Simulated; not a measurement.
Zr15VO32 (charge −1): geometry relaxation (part 3 of 4)

The same run, continued: Zr15VO32 (defect cell, 48 atoms in the cell, total charge −1); DFT PBE, scalar-relativistic, plane waves, PAW, spin-polarised; cutoff 420 eV, 2×2×2 k-mesh, Gaussian smearing of 0.01 eV, collinear spins. The structure derives from a Materials Project entry. It belongs to a series of runs on one base structure; here: V on a Zr site (a), charge -1, atoms relaxed at the host's cell, started again with a moment of 4 μB.

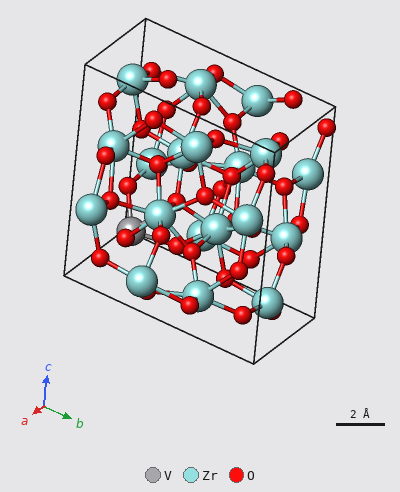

The geometry at step 2 of the log (ball-and-stick view of the cell of the calculation, seen slightly off an axis).

Output, continued
```
--- Relaxed structure (2 steps of the walk, 2 accepted, 0 SCFs on fresh bases) ---
  F+E_penalty+E_count = -83895.14513232 eV   max|allowed force component| = 1.836e-2 eV/Å
  atoms:
    - { symbol: V, position: [0.24440491400000003, 0.102296927, 0.08914822680000002] }
    - { symbol: Zr, position: [0.7605611564, 0.11732197389999997, 0.6102355039000001] }
    - { symbol: Zr, position: [0.7561450698999999, 0.6168767180999999, 0.10832608029999997] }
    - { symbol: Zr, position: [0.25349829710000005, 0.6188045209000002, 0.6100315068] }
    - { symbol: Zr, position: [0.4903948809000001, 0.10292978430000002, 0.8606485246000001] }
    - { symbol: Zr, position: [0.9948479004999999, 0.1031806790999999, 0.35477394869999995] }
    - { symbol: Zr, position: [0.9940780625000001, 0.6024331113999999, 0.8600395085] }
    - { symbol: Zr, position: [0.48999480539999996, 0.5999986544999999, 0.36050007829999997] }
    - { symbol: Zr, position: [0.7436221897000002, 0.8835380288999999, 0.8891137869] }
    - { symbol: Zr, position: [0.24164643699999994, 0.8881842986999999, 0.3836470049] }
    - { symbol: Zr, position: [0.24313879789999998, 0.3788840918999999, 0.8969529082999999] }
    - { symbol: Zr, position: [0.7345233276, 0.37753951489999993, 0.3862438898000001] }
    - { symbol: Zr, position: [0.5037265109999999, 0.8991355935999998, 0.13933162439999994] }
    - { symbol: Zr, position: [0.008900223899999976, 0.8974742654000001, 0.6396354077000002] }
    - { symbol: Zr, position: [0.010423675600000001, 0.3981696951, 0.14237060179999994] }
    - { symbol: Zr, position: [0.5067397983, 0.3991264178999999, 0.6393031215] }
    - { symbol: O, position: [0.5065153437000001, 0.15193555620000004, 0.13523547710000006] }
    - { symbol: O, position: [0.017785318300000102, 0.15536642900000006, 0.6366995042000001] }
    - { symbol: O, position: [0.013929767799999937, 0.6525146875999999, 0.13589537639999993] }
    - { symbol: O, position: [0.5130620055000001, 0.6579390472, 0.640505565] }
    - { symbol: O, position: [0.22931351929999988, 0.8481716601999999, 0.021027440199999914] }
    - { symbol: O, position: [0.7329321418000001, 0.8490196499, 0.5205717183] }
    - { symbol: O, position: [0.7295807122, 0.34865794699999997, 0.016222241699999973] }
    - { symbol: O, position: [0.229896331, 0.3525855479, 0.5144114454] }
    - { symbol: O, position: [0.6671332911000001, 0.037375615699999955, 0.7665860552000001] }
    - { symbol: O, position: [0.16951941280000002, 0.04210936680000001, 0.26161477510000003] }
    - { symbol: O, position: [0.16928268609999997, 0.5362937077, 0.7694603191] }
    - { symbol: O, position: [0.6689446999000002, 0.5385725665, 0.2668925055] }
    - { symbol: O, position: [0.4801938474, 0.8731890152, 0.8870494561] }
    - { symbol: O, position: [0.9828948167, 0.8735081045, 0.38447764770000015] }
    - { symbol: O, position: [0.9856332786, 0.3703982133999999, 0.8895466291000002] }
    - { symbol: O, position: [0.49986571060000007, 0.3883577707, 0.4028625697] }
    - { symbol: O, position: [0.48359795919999987, 0.9628320382999999, 0.38338879] }
    - { symbol: O, position: [0.9840534451000001, 0.9615144433, 0.8819301004000002] }
    - { symbol: O, position: [0.9780658116999998, 0.46258328599999987, 0.379237778] }
    - { symbol: O, position: [0.4796782459000001, 0.4624199533, 0.881588391] }
    - { symbol: O, position: [0.7301962744, 0.8437661465, 0.10779694950000002] }
    - { symbol: O, position: [0.2315648951, 0.8475052393000001, 0.6082520435] }
    - { symbol: O, position: [0.23401385009999998, 0.3400700742, 0.1174629185] }
    - { symbol: O, position: [0.7344154029000001, 0.3433474742, 0.6127884384000001] }
    - { symbol: O, position: [0.9099525648000001, 0.14820252910000004, 0.12696660750000005] }
    - { symbol: O, position: [0.41467739559999994, 0.1510466627, 0.6292227072] }
    - { symbol: O, position: [0.41545988079999996, 0.6485291091999998, 0.1307921562] }
    - { symbol: O, position: [0.9226700518, 0.6500713892, 0.6317843247000001] }
    - { symbol: O, position: [0.7648236344000001, 0.12844545129999996, 0.35899674060000003] }
    - { symbol: O, position: [0.26462535280000005, 0.12972846569999996, 0.8622097404] }
    - { symbol: O, position: [0.26557858869999995, 0.6296517389, 0.3610473899] }
    - { symbol: O, position: [0.7654897953000002, 0.6283968372, 0.8591665545000001] }
--- Löwdin populations: 48 sites ---
  site symbol       q [e]    m [muB]
     0      V     11.7051     1.9288
     1     Zr     10.5720     0.0014
     2     Zr     10.5728     0.0013
     3     Zr     10.5663     0.0009
     4     Zr     10.5649     0.0037
     5     Zr     10.5705     0.0112
     6     Zr     10.5737     0.0111
     7     Zr     10.5666     0.0024
     8     Zr     10.5722     0.0132
     9     Zr     10.5619     0.0106
    10     Zr     10.5698     0.0053
    11     Zr     10.5575     0.0022
    12     Zr     10.5621     0.0072
    13     Zr     10.5712     0.0092
    14     Zr     10.5706     0.0059
    15     Zr     10.5708     0.0011
    16      O      6.7192    -0.0095
    17      O      6.6947     0.0005
    18      O      6.6910     0.0007
    19      O      6.6854    -0.0001
    20      O      6.6922    -0.0005
    21      O      6.6931    -0.0001
    22      O      6.6876     0.0000
    23      O      6.6789     0.0004
    24      O      6.6875     0.0005
    25      O      6.7257    -0.0057
    26      O      6.6898    -0.0003
    27      O      6.6805    -0.0001
    28      O      6.6888     0.0003
    29      O      6.6931    -0.0009
    30      O      6.6890     0.0003
    31      O      6.6636    -0.0034
    32      O      6.6770     0.0007
    33      O      6.6994    -0.0107
    34      O      6.6941    -0.0000
    35      O      6.6912     0.0004
    36      O      6.6932    -0.0000
    37      O      6.6970     0.0007
    38      O      6.7239    -0.0006
    39      O      6.6917     0.0002
    40      O      6.6693     0.0006
    41      O      6.6877     0.0002
    42      O      6.6926     0.0003
    43      O      6.6880     0.0001
    44      O      6.6975    -0.0002
    45      O      6.6924    -0.0021
    46      O      6.6891    -0.0002
    47      O      6.6929    -0.0004
  spilling = 0.004235 (of n_electrons = 386.000000)
```

File populations.tsv
```
# site	symbol	l	j	q_up	q_dn
# orbitals = lowdin
# n_electrons = 386.000000
# spilling = 0.004235
0	V	0_3S	-	0.995569	0.995648
0	V	0_4S	-	0.200039	0.186776
0	V	1_3P	-	2.995651	2.995543
0	V	2_3D	-	2.625651	0.710182
1	Zr	0_4S	-	0.977384	0.977374
1	Zr	0_5S	-	0.208565	0.208333
1	Zr	1_4P	-	2.989947	2.989945
1	Zr	2_4D	-	1.110822	1.109618
2	Zr	0_4S	-	0.977375	0.977367
2	Zr	0_5S	-	0.208508	0.208359
2	Zr	1_4P	-	2.989846	2.989845
2	Zr	2_4D	-	1.111314	1.110183
3	Zr	0_4S	-	0.977646	0.977637
3	Zr	0_5S	-	0.208224	0.208112
3	Zr	1_4P	-	2.989949	2.989947
3	Zr	2_4D	-	1.107796	1.106983
4	Zr	0_4S	-	0.977833	0.977824
4	Zr	0_5S	-	0.208204	0.207795
4	Zr	1_4P	-	2.990050	2.990045
4	Zr	2_4D	-	1.108201	1.104946
5	Zr	0_4S	-	0.977803	0.977816
5	Zr	0_5S	-	0.208063	0.207829
5	Zr	1_4P	-	2.989948	2.989986
5	Zr	2_4D	-	1.115072	1.104028
6	Zr	0_4S	-	0.977654	0.977664
6	Zr	0_5S	-	0.208284	0.207986
6	Zr	1_4P	-	2.989937	2.989967
6	Zr	2_4D	-	1.116547	1.105679
7	Zr	0_4S	-	0.977637	0.977632
7	Zr	0_5S	-	0.208231	0.208027
7	Zr	1_4P	-	2.989995	2.989993
7	Zr	2_4D	-	1.108630	1.106477
8	Zr	0_4S	-	0.977708	0.977739
8	Zr	0_5S	-	0.207571	0.207297
8	Zr	1_4P	-	2.989770	2.989873
8	Zr	2_4D	-	1.117651	1.104598
9	Zr	0_4S	-	0.978008	0.978020
9	Zr	0_5S	-	0.208629	0.208000
9	Zr	1_4P	-	2.990232	2.990247
9	Zr	2_4D	-	1.109346	1.099376
10	Zr	0_4S	-	0.977771	0.977758
10	Zr	0_5S	-	0.209423	0.208489
10	Zr	1_4P	-	2.990352	2.990335
10	Zr	2_4D	-	1.110007	1.105624
11	Zr	0_4S	-	0.978032	0.978030
11	Zr	0_5S	-	0.208211	0.208065
11	Zr	1_4P	-	2.990370	2.990428
11	Zr	2_4D	-	1.103247	1.101145
12	Zr	0_4S	-	0.977923	0.977917
12	Zr	0_5S	-	0.208834	0.208300
12	Zr	1_4P	-	2.990252	2.990252
12	Zr	2_4D	-	1.107618	1.100997
13	Zr	0_4S	-	0.977785	0.977775
13	Zr	0_5S	-	0.208277	0.207928
13	Zr	1_4P	-	2.990127	2.990153
13	Zr	2_4D	-	1.114025	1.105124
14	Zr	0_4S	-	0.977470	0.977475
14	Zr	0_5S	-	0.208656	0.208249
14	Zr	1_4P	-	2.990040	2.990035
14	Zr	2_4D	-	1.112075	1.106555
15	Zr	0_4S	-	0.977463	0.977463
15	Zr	0_5S	-	0.207343	0.207217
15	Zr	1_4P	-	2.989827	2.989828
15	Zr	2_4D	-	1.111307	1.110377
16	O	0_2S	-	0.870901	0.871726
16	O	1_2P	-	2.483915	2.492629
17	O	0_2S	-	0.863030	0.862972
17	O	1_2P	-	2.484563	2.484108
18	O	0_2S	-	0.860902	0.860815
18	O	1_2P	-	2.484938	2.484330
19	O	0_2S	-	0.860653	0.860656
19	O	1_2P	-	2.481993	2.482120
20	O	0_2S	-	0.869548	0.870022
20	O	1_2P	-	2.476328	2.476351
21	O	0_2S	-	0.864083	0.863955
21	O	1_2P	-	2.482433	2.482666
22	O	0_2S	-	0.864208	0.864182
22	O	1_2P	-	2.479582	2.479584
23	O	0_2S	-	0.862687	0.862659
23	O	1_2P	-	2.476941	2.476592
24	O	0_2S	-	0.864053	0.863958
24	O	1_2P	-	2.479964	2.479543
25	O	0_2S	-	0.876710	0.877781
25	O	1_2P	-	2.483291	2.487949
26	O	0_2S	-	0.864759	0.864695
26	O	1_2P	-	2.479982	2.480324
27	O	0_2S	-	0.863143	0.863110
27	O	1_2P	-	2.477077	2.477195
28	O	0_2S	-	0.861200	0.861133
28	O	1_2P	-	2.483397	2.483117
29	O	0_2S	-	0.861207	0.861276
29	O	1_2P	-	2.484941	2.485725
30	O	0_2S	-	0.860419	0.860390
30	O	1_2P	-	2.484223	2.483988
31	O	0_2S	-	0.863195	0.862960
31	O	1_2P	-	2.466900	2.470497
32	O	0_2S	-	0.861508	0.861356
32	O	1_2P	-	2.477351	2.476832
33	O	0_2S	-	0.871346	0.871728
33	O	1_2P	-	2.473034	2.483316
34	O	0_2S	-	0.864549	0.864544
34	O	1_2P	-	2.482466	2.482494
35	O	0_2S	-	0.863747	0.863698
35	O	1_2P	-	2.482049	2.481730
36	O	0_2S	-	0.862605	0.862595
36	O	1_2P	-	2.483968	2.484003
37	O	0_2S	-	0.862349	0.862198
37	O	1_2P	-	2.486502	2.485981
38	O	0_2S	-	0.872484	0.873214
38	O	1_2P	-	2.489190	2.489023
39	O	0_2S	-	0.861705	0.861655
39	O	1_2P	-	2.484258	2.484131
40	O	0_2S	-	0.860437	0.860254
40	O	1_2P	-	2.474520	2.474076
41	O	0_2S	-	0.863679	0.863600
41	O	1_2P	-	2.480249	2.480124
42	O	0_2S	-	0.864205	0.864089
42	O	1_2P	-	2.482280	2.482064
43	O	0_2S	-	0.864337	0.864290
43	O	1_2P	-	2.479749	2.479651
44	O	0_2S	-	0.862805	0.862660
44	O	1_2P	-	2.485849	2.486187
45	O	0_2S	-	0.864160	0.864470
45	O	1_2P	-	2.480980	2.482811
46	O	0_2S	-	0.861959	0.861941
46	O	1_2P	-	2.482500	2.482742
47	O	0_2S	-	0.861234	0.861235
47	O	1_2P	-	2.484987	2.485423
```

Trajectory as extended XYZ (Å, eV, eV/Å), 2 frames, from step=1 to step=2
```
48
Lattice="5.3238 -5.0981 -5.1280 -5.3238 -5.0981 5.1280 -5.3238 5.0981 -5.1280" Properties=species:S:1:pos:R:3:forces:R:3 step=1 energy=-83895.14513
V     0.2819   -1.3130   -1.1859    0.0073  -0.0104  -0.0118
Zr    0.1757   -1.3645   -6.4278   -0.0009   0.0006   0.0025
Zr    0.1647   -6.4475   -1.2697   -0.0040   0.0022   0.0002
Zr   -5.1925   -1.3371   -1.2549   -0.0002  -0.0035  -0.0009
Zr   -2.5191    1.3628   -6.4003    0.0040  -0.0026   0.0087
Zr    2.8583   -3.7892   -6.3917   -0.0023  -0.0039  -0.0080
Zr   -2.4936   -3.7546   -6.4186    0.0032   0.0078  -0.0012
Zr   -2.5049   -3.7190   -1.2845    0.0040   0.0038  -0.0010
Zr   -5.4783   -3.7626   -3.8419    0.0039   0.0020   0.0012
Zr   -5.4845   -3.8041    1.3481   -0.0048  -0.0021  -0.0083
Zr   -5.4979    1.4016   -3.9034   -0.0020  -0.0012  -0.0046
Zr   -0.1558   -3.7003   -3.8112   -0.0060   0.0039  -0.0009
Zr   -2.8468   -6.4416    1.3132   -0.0030   0.0019   0.0029
Zr   -8.1359   -1.3599    1.2765    0.0047  -0.0048  -0.0007
Zr   -2.8222   -1.3572    1.2583   -0.0030  -0.0091  -0.0036
Zr   -2.8306   -1.3590   -3.8302    0.0064   0.0056   0.0008
O     1.1677   -2.6674   -2.5118   -0.0008   0.0010   0.0010
O    -4.1221    2.3632   -2.5595    0.0011   0.0029   0.0039
O    -4.1232   -2.7048    2.5778    0.0033  -0.0022   0.0006
O    -4.1812   -2.7045   -2.5416   -0.0006  -0.0034  -0.0001
O    -3.4066   -5.3859    3.0657   -0.0024  -0.0048  -0.0017
O    -3.3894   -5.4110   -2.0742   -0.0013   0.0005   0.0025
O     1.9416   -5.4143   -2.0365    0.0016   0.0021   0.0015
O    -3.3918   -0.3470   -2.0087   -0.0037   0.0024   0.0028
O    -0.7284    0.3165   -7.1604    0.0015  -0.0025  -0.0026
O    -0.7145    0.2548   -1.9949   -0.0117   0.0181  -0.0036
O    -6.0503    0.3257   -2.0637   -0.0013  -0.0037   0.0007
O    -0.7268   -4.7954   -2.0372    0.0007  -0.0053   0.0009
O    -6.8147   -2.3774   -2.5335   -0.0011   0.0016  -0.0002
O    -1.4645   -7.5040   -2.5325    0.0007   0.0006   0.0041
O    -1.4604   -2.3782   -7.7165    0.0012   0.0023   0.0021
O    -1.5511   -2.4744   -2.6377    0.0056  -0.0025  -0.0024
O    -4.5924   -5.4195    0.4915    0.0019   0.0012   0.0018
O    -4.5752   -5.4225   -4.6381    0.0022   0.0041   0.0058
O     0.7253   -5.4112   -4.5881   -0.0003  -0.0010   0.0017
O    -4.6015   -0.3085   -4.6093    0.0018  -0.0035   0.0021
O    -1.1785   -7.4747    0.0296    0.0006   0.0055  -0.0024
O    -6.5173   -2.4003    0.0394   -0.0001   0.0002  -0.0013
O    -1.1900   -2.3279   -0.0585   -0.0085  -0.0080   0.0083
O    -1.1804   -2.3705   -5.1477   -0.0001   0.0007  -0.0014
O     3.3795   -4.7473   -4.5573    0.0012   0.0052   0.0061
O    -1.9463    0.3237   -4.5785   -0.0019   0.0022  -0.0017
O    -1.9371   -4.7575    0.5245   -0.0039  -0.0012  -0.0006
O    -1.9122   -4.7971   -4.6376   -0.0004  -0.0001   0.0008
O     1.4767   -2.7238   -5.1043    0.0017   0.0002  -0.0044
O    -3.8721    2.3852   -5.1131    0.0065   0.0019  -0.0008
O    -3.8604   -2.7233    0.0155   -0.0004   0.0003   0.0009
O    -3.8442   -2.7261   -5.1088   -0.0003  -0.0052   0.0007
48
Lattice="5.3238 -5.0981 -5.1280 -5.3238 -5.0981 5.1280 -5.3238 5.0981 -5.1280" Properties=species:S:1:pos:R:3:forces:R:3 step=2 energy=-83895.14513
V     0.2819   -1.3130   -1.1859    0.0079  -0.0106  -0.0116
Zr    0.1757   -1.3645   -6.4278   -0.0009   0.0005   0.0024
Zr    0.1647   -6.4475   -1.2697   -0.0040   0.0021   0.0000
Zr   -5.1925   -1.3371   -1.2549   -0.0002  -0.0036  -0.0009
Zr   -2.5191    1.3628   -6.4003    0.0039  -0.0024   0.0088
Zr    2.8583   -3.7892   -6.3917   -0.0026  -0.0036  -0.0080
Zr   -2.4936   -3.7546   -6.4186    0.0030   0.0076  -0.0014
Zr   -2.5049   -3.7190   -1.2845    0.0038   0.0038  -0.0010
Zr   -5.4783   -3.7626   -3.8419    0.0041   0.0019   0.0011
Zr   -5.4845   -3.8041    1.3481   -0.0049  -0.0018  -0.0086
Zr   -5.4979    1.4016   -3.9034   -0.0019  -0.0011  -0.0045
Zr   -0.1558   -3.7003   -3.8112   -0.0058   0.0040  -0.0009
Zr   -2.8468   -6.4416    1.3132   -0.0030   0.0018   0.0031
Zr   -8.1359   -1.3599    1.2765    0.0046  -0.0049  -0.0008
Zr   -2.8222   -1.3572    1.2583   -0.0030  -0.0093  -0.0035
Zr   -2.8306   -1.3590   -3.8302    0.0065   0.0057   0.0008
O     1.1677   -2.6674   -2.5118   -0.0007   0.0008   0.0008
O    -4.1221    2.3632   -2.5595    0.0011   0.0028   0.0039
O    -4.1232   -2.7048    2.5778    0.0033  -0.0022   0.0006
O    -4.1812   -2.7045   -2.5416   -0.0005  -0.0033  -0.0001
O    -3.4066   -5.3859    3.0657   -0.0023  -0.0047  -0.0018
O    -3.3894   -5.4110   -2.0742   -0.0013   0.0005   0.0025
O     1.9416   -5.4143   -2.0365    0.0016   0.0021   0.0015
O    -3.3918   -0.3470   -2.0087   -0.0037   0.0024   0.0029
O    -0.7284    0.3165   -7.1604    0.0014  -0.0025  -0.0026
O    -0.7145    0.2548   -1.9949   -0.0119   0.0184  -0.0037
O    -6.0503    0.3257   -2.0637   -0.0013  -0.0037   0.0007
O    -0.7268   -4.7954   -2.0372    0.0007  -0.0053   0.0009
O    -6.8147   -2.3774   -2.5335   -0.0011   0.0017  -0.0002
O    -1.4645   -7.5040   -2.5325    0.0007   0.0007   0.0040
O    -1.4604   -2.3782   -7.7165    0.0012   0.0023   0.0021
O    -1.5511   -2.4744   -2.6377    0.0056  -0.0025  -0.0024
O    -4.5924   -5.4195    0.4915    0.0019   0.0012   0.0019
O    -4.5752   -5.4225   -4.6381    0.0023   0.0042   0.0061
O     0.7253   -5.4112   -4.5881   -0.0002  -0.0010   0.0017
O    -4.6015   -0.3085   -4.6093    0.0018  -0.0035   0.0021
O    -1.1785   -7.4747    0.0296    0.0005   0.0055  -0.0024
O    -6.5173   -2.4003    0.0394   -0.0002   0.0003  -0.0013
O    -1.1900   -2.3279   -0.0585   -0.0087  -0.0081   0.0084
O    -1.1804   -2.3705   -5.1477   -0.0001   0.0008  -0.0015
O     3.3795   -4.7473   -4.5573    0.0012   0.0052   0.0061
O    -1.9463    0.3237   -4.5785   -0.0019   0.0023  -0.0018
O    -1.9371   -4.7575    0.5245   -0.0039  -0.0012  -0.0006
O    -1.9122   -4.7971   -4.6376   -0.0004  -0.0001   0.0008
O     1.4767   -2.7238   -5.1043    0.0016   0.0002  -0.0044
O    -3.8721    2.3852   -5.1131    0.0066   0.0018  -0.0007
O    -3.8604   -2.7233    0.0155   -0.0004   0.0004   0.0009
O    -3.8442   -2.7261   -5.1088   -0.0003  -0.0052   0.0007
```

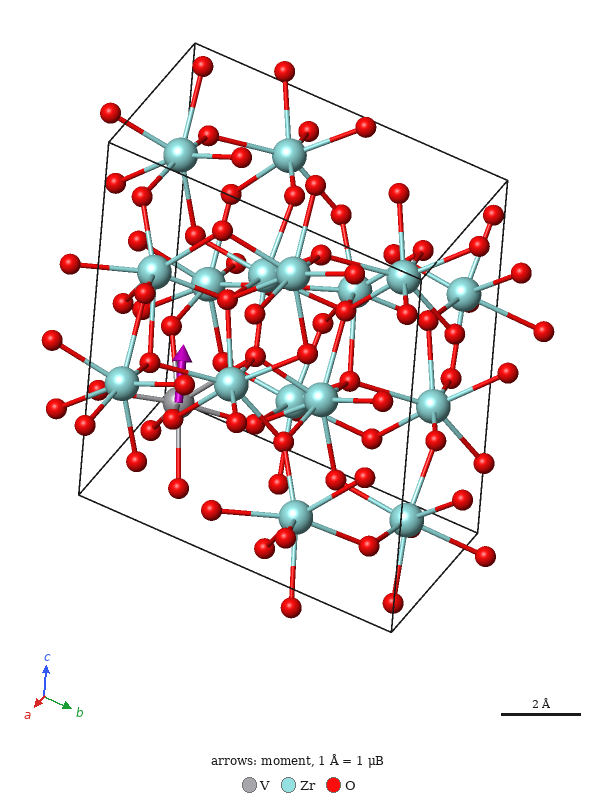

Magnetic moments of the sites as pink arrows (ball-and-stick view of the cell of the calculation, seen slightly off an axis; bonded neighbours outside the cell are drawn too); small moments hardly show. The run is collinear, so the axis drawn is arbitrary. Site moments: V1 (1.50 μB). They are counted near the atoms and needn't add up to the moment of the cell. Atoms are counted from 1 in the order of the input.

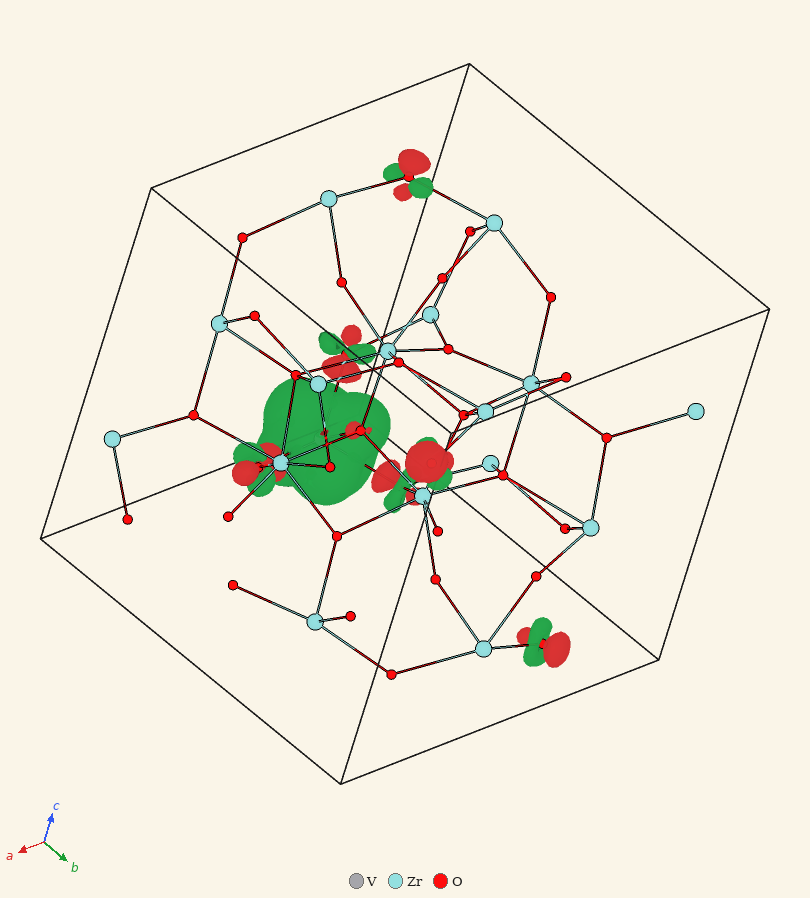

Isosurfaces of the magnetisation density (up minus down) at +0.01 (green) and −0.01 e/Å³ (red), seen at an oblique angle. Sticks mark near contacts. The outline is the calculation cell. The largest spin moments sit on V: +1.5 μB in one cell of 48 atoms. The cell of the calculation (48 atoms) carries 2.0 μB net. In a PAW calculation such maps are meaningful between the atoms, not at the nuclei.
